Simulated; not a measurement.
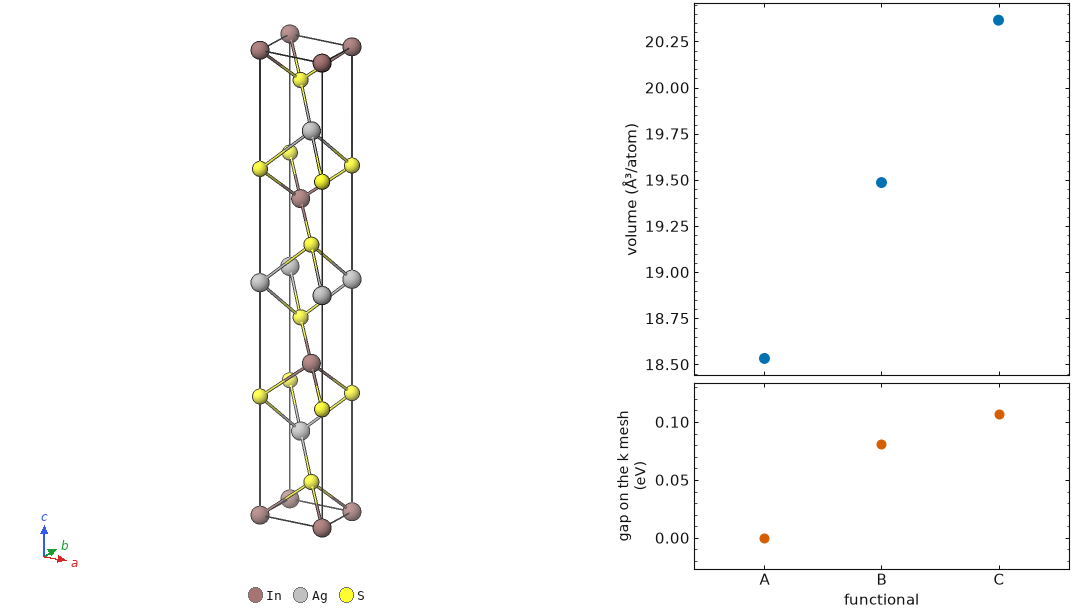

The figure shows the volume by functional, with the gap on the k mesh below, for InAgS₂, space group R-3m (No. 166). The labels are replaced by letters. In alphabetical order the cases are: LDA; PBE; PBE+D3(BJ). The conventional cell is drawn beside the plot.

Cell as given: a = 6.808 Å, b = 6.808 Å, c = 6.808 Å, α = 32.69°, β = 32.69°, γ = 32.69°; 4 atoms.

Computed with an electronic-structure code: volume and cell lengths of one structure relaxed by several density functionals; plane waves with PAW datasets, Γ-centred k mesh. All runs: no spin polarisation.

- occupations: Gaussian
- smearing width: 0.01 eV

The space group named is that of the starting cell.

Question: Which letter stands for which functional?

Answer: A: LDA (18.5 Å³/atom); B: PBE+D3(BJ) (19.5 Å³/atom); C: PBE (20.4 Å³/atom).

Keep in mind: a crossing between the sampled k points may be missed; narrow smearing for a metal.

Wall time of the runs with 4 atoms in the input, where recorded: PBE cell relaxation, 47 s; PBE+D3(BJ) cell relaxation, 72 s; LDA cell relaxation, 79 s. They ran on one thread (processor not recorded). The times give a sense of scale, and aren't a controlled comparison. The program was a development build.
